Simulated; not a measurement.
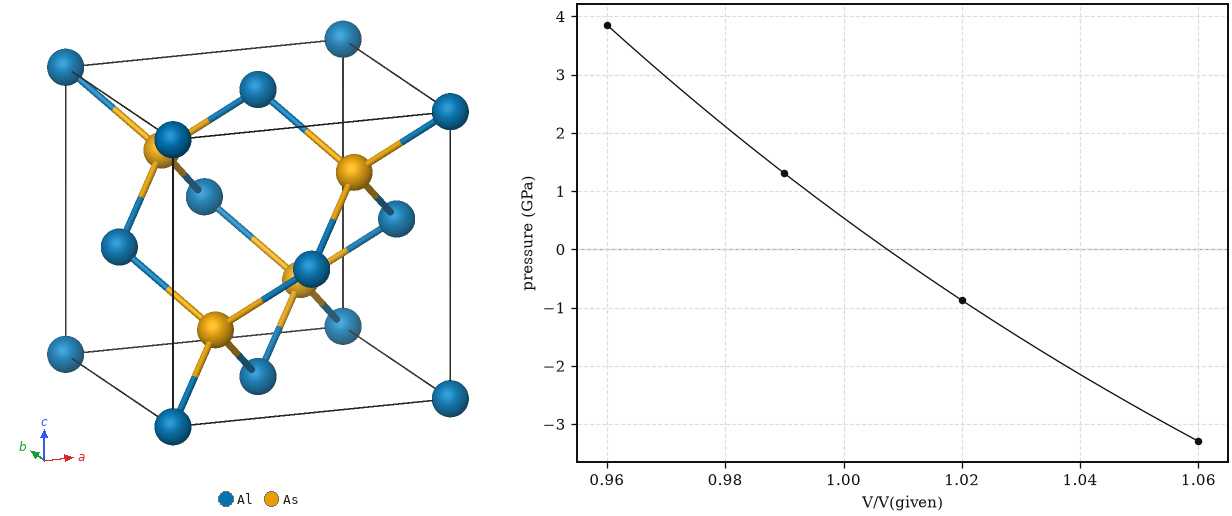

The plot gives the computed pressure against V/V(given) for AlAs, space group F-43m (No. 216). The conventional cell is drawn beside the plot.

Structure:
```xyz
2
Lattice="0.0000 2.8304 2.8304 2.8304 0.0000 2.8304 2.8304 2.8304 0.0000" Properties=species:S:1:pos:R:3 pbc="T T T"
Al    0.0000    0.0000    0.0000
As    4.2456    4.2456    4.2456
```

Calculation: periodic Kohn-Sham DFT of a crystal at fixed atoms, scaled to the stated factor times the given cell; pressure positive in compression. Level: PBEsol.

method frozen-core PAW; relativity scalar; k mesh 11×11×11; occupations Fermi–Dirac; smearing width 0.05 eV; wave cutoff 420 eV; PAW set soft_2.

V(given) is 22.67 Å³/atom.

How does the pressure vary with V/V(given)?

Answer. It falls from 3.853 GPa at V/V(given) 0.96 to −3.294 GPa at 1.06, and changes sign near 1.01.

Keep in mind: PAW files made with PBE.

Time and hardware: 4 timed runs behind this (inputs of 2 atoms) took 3.8 to 5.1 s of wall time each, on one thread of Intel Xeon Platinum 8488C (Sapphire Rapids). The hosts were shared, and the program was a development build.
